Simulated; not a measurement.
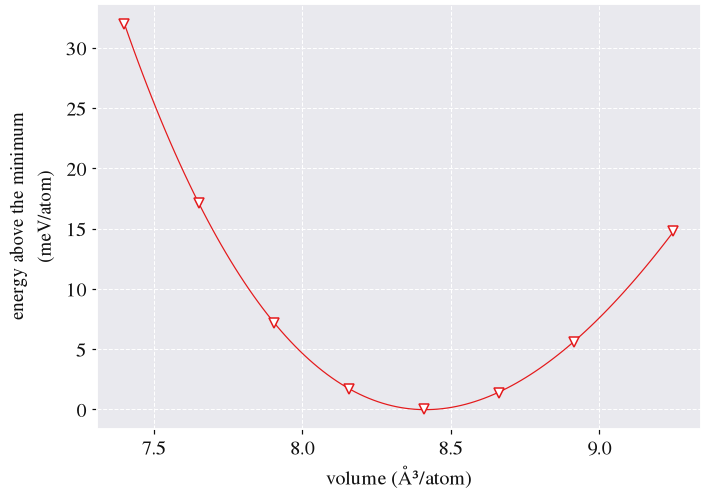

The figure shows the energy above the minimum against volume for LiF, space group Fm-3m (No. 225).

Structure:
```
CELL_PARAMETERS angstrom
0.00000 2.03353 2.03353
2.03353 0.00000 2.03353
2.03353 2.03353 0.00000
ATOMIC_POSITIONS crystal
Li 0.00000 0.00000 0.00000
F 0.50000 0.50000 0.50000
```

Method: third-order Birch-Murnaghan fit to density functional energies at scaled volumes of the given relaxed cell, shape and atoms relaxed at each volume (as far as symmetry leaves them free); energies count from the fitted minimum; plane waves with PAW datasets, Γ-centred k mesh. Level: PBE, no spin polarisation.

| setting | value |
| --- | --- |
| wave cutoff | 420 eV |
| k mesh | 10×10×10 |
| occupations | Gaussian |
| smearing width | 0.02 eV |

> Give the fitted equation-of-state parameters.

A third-order Birch–Murnaghan fit gives V0 = 8.41 Å³/atom, B0 = 67.2 GPa and B′ = 4.2.

The computed values:

```
volume (Å³/atom)  energy above the minimum (meV/atom)
           7.400                                 32.0
           7.652                                 17.1
           7.905                                  7.2
           8.157                                  1.7
           8.409                                  0.0
           8.661                                  1.4
           8.914                                  5.6
           9.250                                 14.8
```

Wall time of the runs with 2 atoms in the input, where recorded: PBE single point (7 runs), 0.71 to 1 s each; PBE cell relaxation, 5.1 s. They ran on one thread of Arm Neoverse V1. Launch command: `dft run input.yaml --threads 1 --pin off --max-ram 2560MiB --backend cpu --events-out ev --progress --plain --runs-dir out`. The times give a sense of scale, and aren't a controlled comparison. The hosts were shared, so the times are rough. The program was a development build.
